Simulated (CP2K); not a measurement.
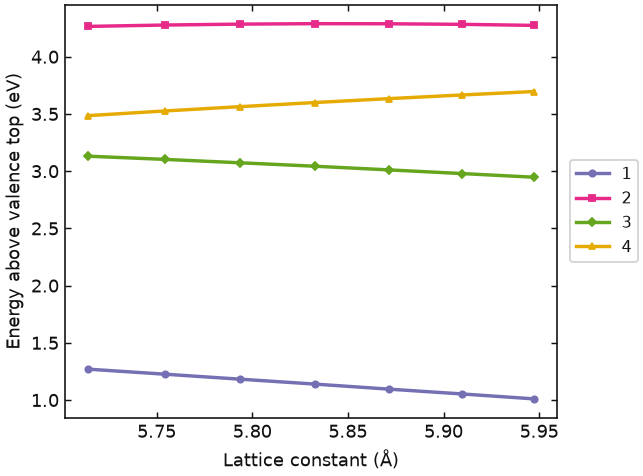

Lowest conduction level at each named k point, counted from the valence-band top at Γ. The curves are numbered.

System: zincblende CdS, space group F-43m (No. 216), 2 atoms in the primitive cell. The cell is scaled uniformly. CP2K 2026.2; PBE, POTENTIAL_UZH Cd GTH-PBE-q12, S GTH-PBE-q6; TZVP-MOLOPT-PBE-GTH basis, no spin polarisation, no spin-orbit coupling, 8×8×8 k mesh.

**Which curve belongs to which k point: K, L, X and Γ?**

1 is Γ; 2 is K; 3 is L; 4 is X. Γ falls by 0.26 eV, L falls by 0.18 eV, X rises by 0.22 eV and K stays within 0.02 eV.

**Which of these conduction levels is lowest, and does that change?**

The lowest is the one at Γ, over the whole range, so among these points the gap stays direct.

The basis of atomic orbitals isn't converged, which shifts gaps and empty levels. LDA, GGA and most meta-GGA functionals understate gaps. The usual form of CdS is wurtzite, though both occur.

Run times: 7 timed runs behind this (inputs of 2 atoms) took 32 to 41 s of wall time each (median 38 s), on one thread of Arm Neoverse N1 or Arm Neoverse V1. Launch command of the longest: `OMP_NUM_THREADS=1 cp2k.psmp -i cds_eos.inp -o cds_eos.out`. The hosts were shared, so the times are rough.
